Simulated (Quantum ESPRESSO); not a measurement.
AlP: geometry relaxation (part 2 of 2)

Continued. System: AlP (I-4m2, 2 atoms in the cell). Method: Kohn-Sham DFT of a periodic cell, PBE, SSSP 1.3 efficiency PBE, no spin polarisation (Quantum ESPRESSO 7.5); cutoff 748.31 eV, 8×8×8 k-mesh, fermi-dirac of 0.05 eV. The structure derives from an entry of the Crystallography Open Database.

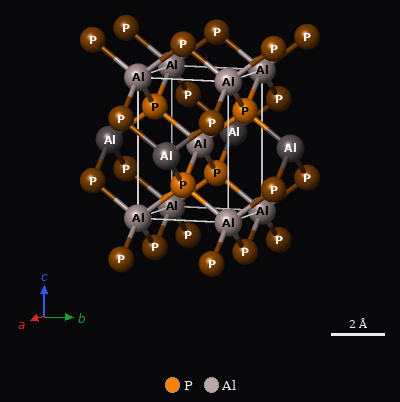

*The starting structure (ball-and-stick view of the cell 2 times as large as that of the calculation, set on its symmetry axes, seen slightly off an axis; neighbours outside the cell are drawn fainter). An atom can appear more than once, as a periodic image.*

## Output, continued
```
          k = 0.4512 0.0902-0.0866 (  1733 PWs)   bands (ev):

    -4.5503   1.7915   3.7996   4.1084   8.5458   9.8325  13.1471  13.8635
    16.6688

          k =-0.1805-0.5415 0.5198 (  1730 PWs)   bands (ev):

    -3.9253   0.7094   3.0381   4.1008   8.5475  11.1981  12.8669  13.5370
    17.2263

          k =-0.0902-0.4512 0.4332 (  1736 PWs)   bands (ev):

    -3.8455   0.5981   2.5864   4.3822   8.8949  12.1623  12.8860  13.8897
    15.1987

          k = 0.0000-0.3610 0.3466 (  1737 PWs)   bands (ev):

    -4.4105   1.3605   2.8604   4.8675   9.6170  11.9948  12.5663  12.9305
    13.6338

          k = 0.5415-0.0000 0.0000 (  1734 PWs)   bands (ev):

    -4.0931   1.2684   3.7135   3.7451   7.6510   8.6135  15.0577  15.9368
    17.0348

          k =-0.0902-0.6317 0.6065 (  1733 PWs)   bands (ev):

    -3.6031   0.6631   2.9830   3.6541   7.7192   9.0511  15.1719  16.0914
    17.6424

          k = 0.0000-0.5415 0.5198 (  1731 PWs)   bands (ev):

    -3.4884   0.6643   2.1052   3.8910   8.1298  10.9659  14.4742  15.0980
    15.8301

          k =-0.7220 0.0000 0.0000 (  1732 PWs)   bands (ev):

    -3.4283   0.3651   3.4906   3.4972   7.1996   8.1850  17.1179  17.7074
    18.3687

          k = 0.0000 0.0000 0.1733 (  1752 PWs)   bands (ev):

    -5.9065   4.6557   5.4642   5.4642   9.9905  10.9463  11.3962  11.3962
    12.9087

          k = 0.1805 0.1805 0.0000 (  1739 PWs)   bands (ev):

    -5.6381   3.6038   4.6486   5.8578  10.5998  10.6900  11.0430  12.2241
    13.5265

          k = 0.2707 0.2707-0.0866 (  1728 PWs)   bands (ev):

    -5.0099   1.8767   4.0190   5.5776  10.2146  11.0373  11.4073  12.9674
    13.6082

          k =-0.3610-0.3610 0.5198 (  1740 PWs)   bands (ev):

    -4.3124   0.4277   3.8402   5.2141   9.8837  10.5653  11.4062  14.4541
    15.2874

          k =-0.2707-0.2707 0.4332 (  1728 PWs)   bands (ev):

    -4.1873   0.1957   4.0000   4.9587   9.6693  10.4298  11.6088  14.5123
    16.3278

          k =-0.1805-0.1805 0.3466 (  1730 PWs)   bands (ev):

    -4.8074   1.3747   4.4364   4.9105   9.6876  10.6958  12.0260  12.7740
    15.8135

          k =-0.0902-0.0902 0.2599 (  1743 PWs)   bands (ev):

    -5.4925   3.1486   5.0143   5.0979   9.8428  11.0700  11.5950  12.0777
    13.9516

          k = 0.3610 0.1805 0.0000 (  1734 PWs)   bands (ev):

    -4.9343   2.2157   3.6789   5.0002   9.7687  10.9255  11.7468  12.8156
    14.5112

          k =-0.2707-0.4512 0.6065 (  1733 PWs)   bands (ev):

    -4.2522   0.9675   3.0853   4.5860   9.9029  11.0666  12.1020  13.1407
    15.7400

          k =-0.1805-0.3610 0.5198 (  1730 PWs)   bands (ev):

    -3.8980   0.3583   3.0148   4.3054   9.9503  10.7588  12.8843  14.0165
    15.4281

          k =-0.0902-0.2707 0.4332 (  1726 PWs)   bands (ev):

    -4.3156   1.0212   3.2623   4.4135  10.0220  10.9316  12.4462  13.1403
    15.5634

          k = 0.0000-0.1805 0.3466 (  1737 PWs)   bands (ev):

    -4.9977   2.2218   3.9273   4.8455   9.9515  11.0490  11.5033  12.8830
    14.5058

          k = 0.3610-0.0000 0.1733 (  1735 PWs)   bands (ev):

    -4.9461   2.2930   3.8150   4.8389   9.7131  10.8253  11.2618  13.2685
    14.7112

          k =-0.1805-0.5415 0.6931 (  1732 PWs)   bands (ev):

    -3.9778   1.0986   3.0141   3.6985   8.8015   9.7758  13.4484  15.0884
    16.5835

          k =-0.0902-0.4512 0.6065 (  1735 PWs)   bands (ev):

    -3.5778   0.6930   2.3555   3.4345   9.2501  11.2348  12.9886  14.9118
    15.7452

          k = 0.0000-0.3610 0.5198 (  1728 PWs)   bands (ev):

    -3.7632   0.8195   2.2995   3.7429   9.7737  11.9971  12.7560  13.8986
    15.3247

          k =-0.2707 0.6317-0.4332 (  1739 PWs)   bands (ev):

    -4.2596   1.0415   3.2736   4.4172   9.7525  10.5425  11.9421  13.5500
    15.9617

          k =-0.1805 0.7220-0.5198 (  1739 PWs)   bands (ev):

    -3.9759   1.1385   3.1176   3.6569   8.6936   9.6799  12.6405  15.8370
    16.6511

          k =-0.7220 0.1805 0.0000 (  1740 PWs)   bands (ev):

    -3.4188   0.5461   2.8665   3.0449   8.4068   9.4332  15.3660  15.7877
    17.2763

          k =-0.1805 0.5415-0.3466 (  1742 PWs)   bands (ev):

    -3.8695   0.3866   3.1801   4.1936   9.7135  10.2341  13.3000  13.6645
    15.0926

          k =-0.0902 0.6317-0.4332 (  1741 PWs)   bands (ev):

    -3.5501   0.7247   2.4047   3.4846   9.0376  11.0199  12.2895  14.3241
    16.3165

          k =-0.7220 0.0000 0.1733 (  1734 PWs)   bands (ev):

    -3.4023   0.5426   2.9311   3.0933   8.2812   9.3245  14.4363  14.9533
    18.3111

          k =-0.0000 0.5415-0.3466 (  1739 PWs)   bands (ev):

    -3.7089   0.8729   2.2433   3.8546   9.5106  11.3330  12.1258  13.9451
    15.8252

          k = 0.0000 0.0000 0.3466 (  1760 PWs)   bands (ev):

    -5.2156   2.7734   4.6297   4.6297   8.8604  10.0328  13.2582  13.2582
    14.2527

          k =-0.3610-0.3610 0.6931 (  1748 PWs)   bands (ev):

    -4.3767   1.2430   2.6398   5.1771   9.9756  12.0048  12.3514  12.9302
    13.6189

          k =-0.2707-0.2707 0.6065 (  1741 PWs)   bands (ev):

    -3.8588   0.5152   2.3628   4.7007   9.2174  12.2632  12.8839  14.0355
    15.2796

          k =-0.1805-0.1805 0.5198 (  1735 PWs)   bands (ev):

    -4.0112   0.6616   2.8860   4.3993   8.8000  11.5836  13.1284  13.3571
    17.2163

          k =-0.0902-0.0902 0.4332 (  1733 PWs)   bands (ev):

    -4.6468   1.6496   3.8574   4.3718   8.7272  10.0839  13.2590  13.7623
    16.4882

          k =-0.1805-0.3610 0.6931 (  1739 PWs)   bands (ev):

    -3.7365   0.7656   2.0847   4.0131   9.9838  11.7618  12.3660  14.4038
    15.3243

          k =-0.0902-0.2707 0.6065 (  1722 PWs)   bands (ev):

    -3.6432   0.5832   2.3779   3.6208   9.4976  11.5681  12.7827  14.5200
    15.8783

          k = 0.0000-0.1805 0.5198 (  1723 PWs)   bands (ev):

    -4.0914   0.9469   3.3002   3.7376   9.0330  10.1092  13.1419  15.3205
    16.4836

          k =-0.7220 0.3610 0.0000 (  1730 PWs)   bands (ev):

    -3.4487   0.6932   2.3771   2.7683  10.3474  12.0831  12.5401  12.7719
    17.5944

          k =-0.7220 0.0000 0.3466 (  1724 PWs)   bands (ev):

    -3.3757   0.7928   2.3820   2.7786   9.9293  11.7528  11.9287  12.1435
    18.3700

          k = 0.0000-0.0000 0.5198 (  1704 PWs)   bands (ev):

    -4.2334   0.9774   4.0195   4.0195   7.8418   8.9016  15.5100  15.5100
    16.9784

          k =-0.1805-0.1805 0.6931 (  1722 PWs)   bands (ev):

    -3.5808   0.4537   2.1049   4.2116   8.4407  11.4646  14.7673  14.8613
    15.9824

          k =-0.0902-0.0902 0.6065 (  1720 PWs)   bands (ev):

    -3.7530   0.3969   3.1667   3.9621   7.9840   9.4535  15.6167  15.6877
    17.8491

          k =-0.7220 0.5415 0.0000 (  1718 PWs)   bands (ev):

    -3.5492   0.2820   3.1341   3.2470   8.6866   9.8196  15.0042  15.2720
    17.7579

          k = 0.0000 0.0000-0.6931 (  1708 PWs)   bands (ev):

    -3.6082   0.0641   3.8039   3.8039   7.4352   8.5582  17.7672  17.7680
    18.1687

     the Fermi energy is     6.5873 ev

!    total energy              =     -53.62858075 Ry
     estimated scf accuracy    <          8.3E-11 Ry
     smearing contrib. (-TS)   =      -0.00000000 Ry
     internal energy E=F+TS    =     -53.62858074 Ry

     The total energy is F=E-TS. E is the sum of the following terms:
     one-electron contribution =       4.37530003 Ry
     hartree contribution      =       1.72725660 Ry
     xc contribution           =      -7.08210417 Ry
     ewald contribution        =     -17.95468246 Ry
     one-center paw contrib.   =     -34.69435074 Ry

     convergence has been achieved in   8 iterations

     Forces acting on atoms (cartesian axes, Ry/au):

     atom    1 type  1   force =     0.00000000   -0.00000000   -0.00000000
     atom    2 type  2   force =    -0.00000000    0.00000000    0.00000000

     Total force =     0.000000     Total SCF correction =     0.000000

     Computing stress (Cartesian axis) and pressure

          total   stress  (Ry/bohr**3)                   (kbar)     P=      117.13
   0.00085491  -0.00000000   0.00000000          125.76       -0.00        0.00
   0.00000000   0.00085491  -0.00000000            0.00      125.76       -0.00
  -0.00000000   0.00000000   0.00067882           -0.00        0.00       99.86

     BFGS Geometry Optimization
     Energy error            =      1.9E-61 Ry
     Gradient error          =      3.1E-31 Ry/Bohr

     bfgs converged in   1 scf cycles and   0 bfgs steps
     (criteria: energy <  1.0E-05 Ry, force <  4.0E-04 Ry/Bohr)

     End of BFGS Geometry Optimization

     Final energy             =     -53.6285807472 Ry
Begin final coordinates

ATOMIC_POSITIONS (crystal)
P                0.7500000000        0.7500000000        0.7500000000
Al               0.0000000000        0.0000000000        0.0000000000
End final coordinates

=------------------------------------------------------------------------------=
   JOB DONE.
=------------------------------------------------------------------------------=
```

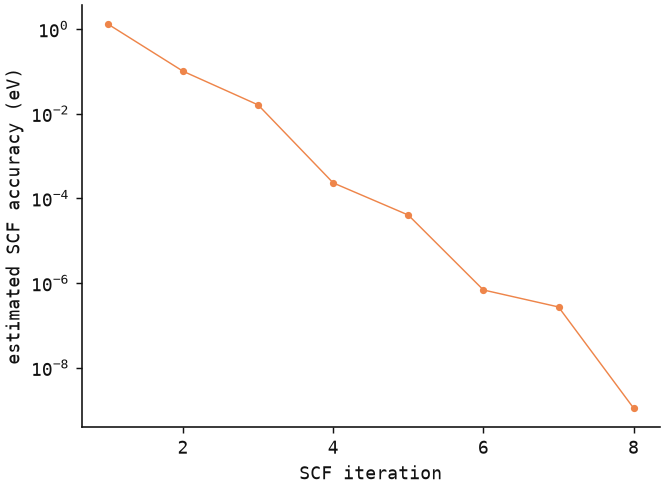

*Convergence of the self-consistent field: estimated SCF accuracy against the iteration.*

The field takes 8 iterations in all.

This output came from the following input.

## Input
```
&CONTROL
  calculation = 'relax'
  prefix = 'pwscf'
  outdir = './tmp'
  pseudo_dir = './pseudo'
  tprnfor = .true.
  tstress = .true.
  disk_io = 'low'
  nstep = 40
  forc_conv_thr = 0.0004
  etot_conv_thr = 1d-05
/
&SYSTEM
  ibrav = 0
  nat = 2
  ntyp = 2
  ecutwfc = 55
  ecutrho = 440
  nbnd = 9
  occupations = 'smearing'
  smearing = 'fd'
  degauss = 0.00367493
/
&ELECTRONS
  conv_thr = 4d-10
  electron_maxstep = 120
  mixing_beta = 0.5
/
&IONS
  ion_dynamics = 'bfgs'
/
ATOMIC_SPECIES
P     30.9738 P.pbe-n-rrkjus_psl.1.0.0.UPF
Al    26.9815 Al.pbe-n-kjpaw_psl.1.0.0.UPF
CELL_PARAMETERS angstrom
   0.0000000000    2.6164800000    2.7255000000
   2.6164800000    0.0000000000    2.7255000000
   2.6164800000    2.6164800000    0.0000000000
ATOMIC_POSITIONS crystal
P      0.7500000000    0.7500000000    0.7500000000
Al     0.0000000000    0.0000000000    0.0000000000
K_POINTS automatic
8 8 8 0 0 0
```

Run as:
```bash
OMP_NUM_THREADS=1 pw.x -in pw.in > pw.out
```

## Key numbers

- outcome: converged
- space group (tolerance 0.01 Å): I-4m2 (119)
- electrons treated: 8
- free energy: −729.6540 eV
- Fermi energy: 6.587 eV
- gap on the k-point mesh: 1.25 eV
- pressure: 11.71 GPa
- final volume: 37.32 Å³
- largest force (length of the vector): under 0.001 eV/Å
- hardware: 1 thread of Arm Neoverse V1, 24 GiB of memory available, shared host
- wall time: 25 s
- peak memory: 0.18 GiB

## Notes

The cell is under a pressure of 11.7 GPa at this level, so it is not at its equilibrium volume.
